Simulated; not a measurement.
```cif
data_structure
_symmetry_space_group_name_H-M 'P 1'
_symmetry_Int_Tables_number 1
_cell_length_a 3.7510
_cell_length_b 3.7510
_cell_length_c 3.7510
_cell_angle_alpha 90.000
_cell_angle_beta 90.000
_cell_angle_gamma 90.000
_cell_volume 52.78
loop_
_atom_site_label
_atom_site_type_symbol
_atom_site_fract_x
_atom_site_fract_y
_atom_site_fract_z
_atom_site_occupancy
Y1 Y 0.50000 0.50000 0.50000 1
Tl1 Tl 0.00000 0.00000 0.00000 1
```

Space group Pm-3m; computed pressure about 3 GPa in this cell; spin-polarised.

Method: DFT, PBE, PAW with the program's default frozen-core files, scalar-relativistic.

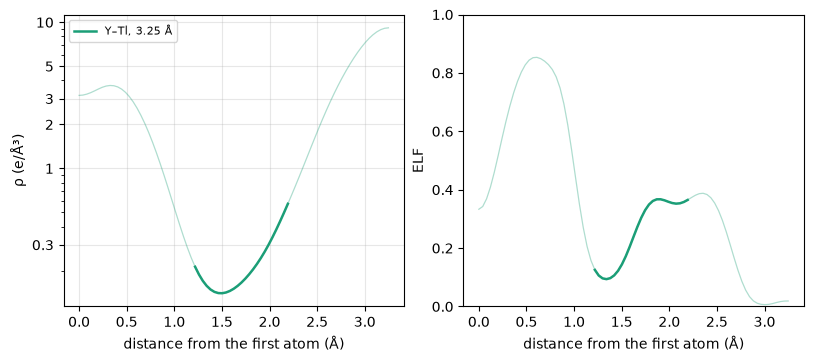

YTl. Valence charge density (pseudo) and ELF along straight lines between neighbouring atoms. Thin, pale parts lie inside the atomic spheres.

The density is the valence pseudo-density of a PAW calculation; it isn't the true density close to the nuclei.

Question: What can be read from the curves?

Answer: Y–Tl (3.25 Å): the density is about 0.15 e/Å³ at the midpoint; the ELF is about 0.25 at the midpoint and 0.10 at its lowest between the atoms: no shared electron pair shows on this line.

Run time: the run behind this (2 atoms in its input) took 9.8 s of wall time on one thread of Arm Neoverse V2, with a peak memory of 0.37 GiB. Command: `dft run input.yaml --threads 1 --pin off --max-ram 3072MiB --backend cpu --events-out ev --progress --plain --runs-dir out`. The host was shared with other jobs. The program was a development build.
